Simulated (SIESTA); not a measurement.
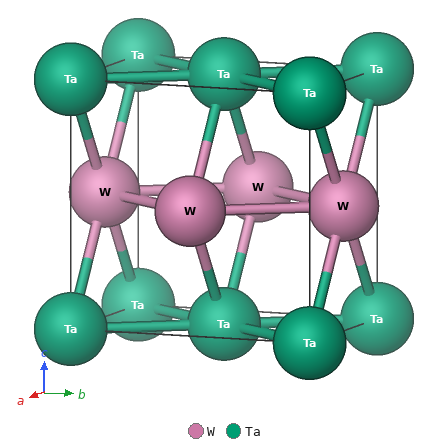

System: TaW, space group Cmmm (No. 65). The picture shows the conventional cell.

The given structure:
```
CELL_PARAMETERS angstrom
1.61413 -2.30703 0.00000
1.61413 2.30703 0.00000
0.00000 0.00000 4.52140
ATOMIC_POSITIONS crystal
W 0.50000 0.50000 0.50000
Ta 0.00000 0.00000 0.00000
```

How it was computed, with SIESTA 5.4.2: DFT in numerical atomic orbitals with pseudopotentials, no spin polarisation; energies at scaled volumes of the given cell, shape and fractions fixed, counted from the fit's minimum, third-order Birch-Murnaghan fit. Level: LDA.

k mesh 10×10×6; occupations Fermi–Dirac; smearing width 0.05 eV; potentials PseudoDojo 0.4 standard, converted to PSML, two zetas on semicore shells; program settings basis DZP, mesh cutoff 800 Ry.

Describe the result: the energy and pressure against volume. The volume takes the values 15.83, 16.16, 16.50, 16.84, 17.17, 17.51, 17.85 Å³/atom.

A third-order Birch–Murnaghan fit gives V0 = 16.24 Å³/atom, B0 = 289 GPa and B′ = 4.2. The energy is 10 meV/atom at volume 15.83 Å³/atom and 122 meV/atom at 17.85 Å³/atom; the lowest computed point is at volume 16.16 Å³/atom (0 meV/atom). The pressure falls from 7.84 GPa at volume 15.83 Å³/atom to −22.27 GPa at 17.85 Å³/atom, and changes sign near 16.25 Å³/atom.

```tsv
volume (Å³/atom)	energy (meV/atom)	pressure (GPa)
15.83	10	7.84
16.16	0	1.42
16.50	4	-4.40
16.84	19	-9.63
17.17	44	-14.35
17.51	78	-18.55
17.85	122	-22.27
```

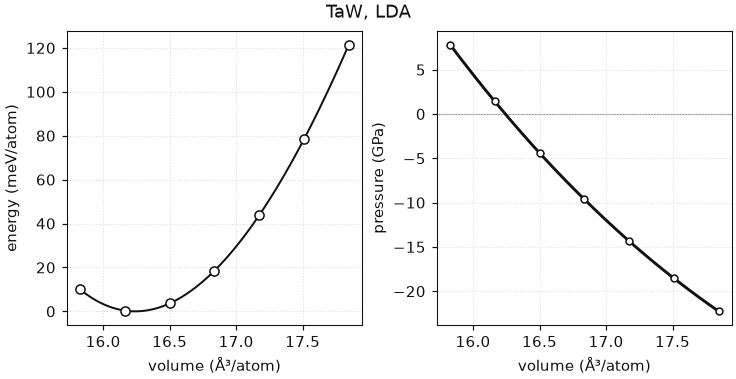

Keep in mind: mulliken charges of long orbitals; short basis over semicore shells; the atomic fractions, and in a volume scan the shape, are frozen while scaling, which makes layered, chain and framework solids too stiff.

The LDA equation of state behind this (2 atoms in its input) needed 7.2 min (wall time) on one thread of Arm Neoverse V2. The host was shared, so the time is rough.
